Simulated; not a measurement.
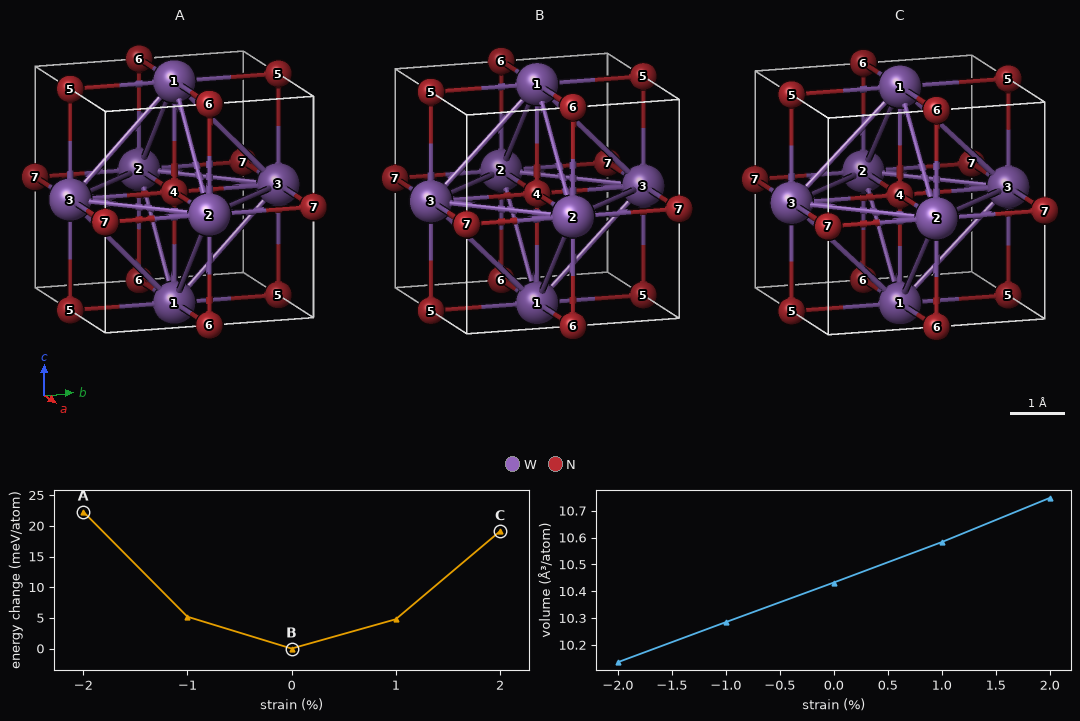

Members of a series of calculations on crystalline W3N4 (set up in Pm-3m), marked on the first curve. Style: ball-and-stick. Shown: the cell of the calculation, slightly off an axis.

Theory: DFT PBEsol, scalar-relativistic, plane waves, PAW. Settings: plane-wave cutoff 420 eV; k-point mesh 8 × 8 × 8; occupations gaussian; smearing width 0.1 eV; no spin polarisation.

Q: Describe the series.

A: Biaxial strain in the a–b plane, c and atoms relaxed. A (strain −2.0 %): energy change 22.3 meV/atom, volume 10.14 Å³ per atom. B (strain 0.0 %): energy change 0.0 meV/atom, volume 10.43 Å³ per atom. C (strain 2.0 %): energy change 19.1 meV/atom, volume 10.75 Å³ per atom. The rest compares A with C. The volume changes by +6.0 %, with a = b 4.096 → 4.263 Å (+4.1 %), c 4.228 → 4.139 Å (−2.1 %). Among the bonded contacts that change: W–W 2.897 → 3.015 Å, N–W 2.048 → 2.132 Å, N–W 2.114 → 2.069 Å.

Wall times with 7 atoms in the input, where recorded: PBEsol single point, 2.7 s; PBEsol cell relaxation (4 runs), 19 to 29 s each. They ran on 2 threads of Arm Neoverse V2. Each time covers all that its run computed. The hosts were shared, and the program was a development build.
